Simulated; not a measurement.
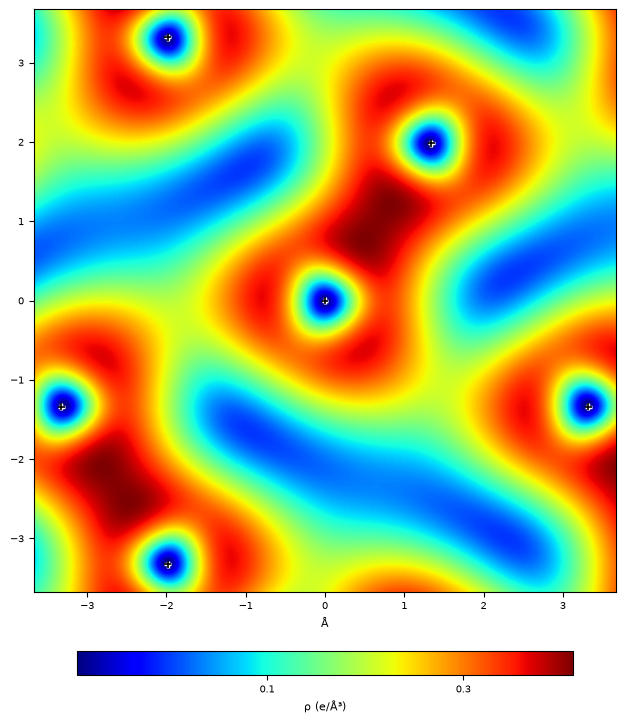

The valence pseudo-density on a plane through atoms (crosses mark nuclei in the plane).

Method: DFT r2SCAN, scalar-relativistic, plane waves, PAW.

Candidates:
A. Si, a = 6.65 Å, b = 6.65 Å, c = 6.65 Å, α = 90.00°, β = 90.00°, γ = 90.00°. Space group Ia-3.
B. Ti$_{4}$C$_{4}$F (slab), a = 3.06 Å, b = 3.06 Å, c = 27.75 Å, α = 90.00°, β = 90.00°, γ = 120.00°. Relaxed with some atoms or directions held in place (force components of up to 1.1 eV/Å remain); computed without spin polarisation.
C. PtS$_{2}$, a = 3.55 Å, b = 3.55 Å, c = 5.44 Å, α = 90.00°, β = 90.00°, γ = 120.00°. Space group P-3m1; changed on purpose from its base cell (volume × 0.97, shape and atoms relaxed).

Q: Which candidate gave the map?

A: Candidate A: Si on the (100) plane of the conventional cell, which holds Si. Si–Si (2.39 Å): the density is about 0.54 e/Å³ at the midpoint.

Time and hardware: 3 timed runs behind this (inputs of 3 to 9 atoms) took 54 to 83 s of wall time each, on 1 to 2 threads of Arm Neoverse V1 or Arm Neoverse V2. The hosts were shared, so the times are rough. The program was a development build.
